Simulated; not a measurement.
The calculation's input:

```
crystal:
  lattice:
    - [3.2822146958, 0.0, 0.0]
    - [-1.6411073479, 2.8424813072, 0.0]
    - [0.0, 0.0, 46.000609035]
  atoms:
    - { symbol: Se, position: [0.3333333333, 0.6666666667, 0.391302477] }
    - { symbol: Mo, position: [0.0, 0.0, 0.4277159528] }
    - { symbol: Se, position: [0.3333333333, 0.6666666667, 0.4641309097] }
    - { symbol: Se, position: [0.0, 0.0, 0.5358690903] }
    - { symbol: Mo, position: [0.3333333333, 0.6666666667, 0.5722825661] }
    - { symbol: Se, position: [0.0, 0.0, 0.608697523] }
  periodic: [true, true, false]
basis:
  ecutwfc: 420
kpoints:
  mp_grid: { grid: [12, 12, 1] }
  band_path:
    path:
      - [0, 0, 0]
      - [0.5, 0, 0]
      - [0.3333333333333, 0.3333333333333, 0]
      - [0, 0, 0]
    npoints: 8
hamiltonian:
  xc: pbe
  dispersion: d3bj
scf:
  occupations: { method: gaussian, width: 0.02 }
output:
  forces: true
  stress: true
  eigenvalues: true
  write_density: true
  write_potential: true
  elf: true
  volumetric_format: npy
relax:
  adjacent_minimum: "off"
  f_tol: 0.01
  max_steps: 50
  constraints: [{ sites: [0, 3], fix: xy }]
```

Launched as:

```sh
dft run input.yaml --threads 4 --pin off --max-ram 10240MiB --backend cpu --events-out ev --progress --plain --runs-dir out
```

The fields are those of the run's last geometry, not of the input's.

Computed without spin polarisation.

All numbers below come from DFT PBE+D3(BJ), scalar-relativistic, plane waves, PAW.

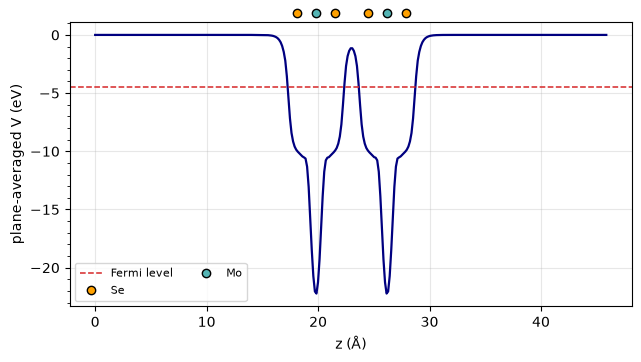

MoSe$_{2}$ (slab). Plane average of the electrostatic potential (local pseudopotential plus Hartree) felt by an electron across the slab. Circles mark the heights of the atoms.

In a PAW calculation such maps are meaningful between the atoms, not at the nuclei.

Q: How far above the Fermi level of the calculation is the vacuum level?

A: 4.5 eV. The slab has a gap, so the Fermi level lies inside it and this isn't a work function in the metallic sense.

Q: What are the slab's thickness and the vacuum gap?

A: The outermost nuclei are 9.7 Å apart, in 6 atomic planes; the empty part of the cell is 36.3 Å wide.

Timing: the PBE+D3(BJ) relaxation behind this (6 atoms in its input) took 67 s on 4 threads of Intel Xeon Platinum 8488C (Sapphire Rapids), with a peak memory of 1.3 GiB. The host was shared, so the time is rough. The program was a development build.
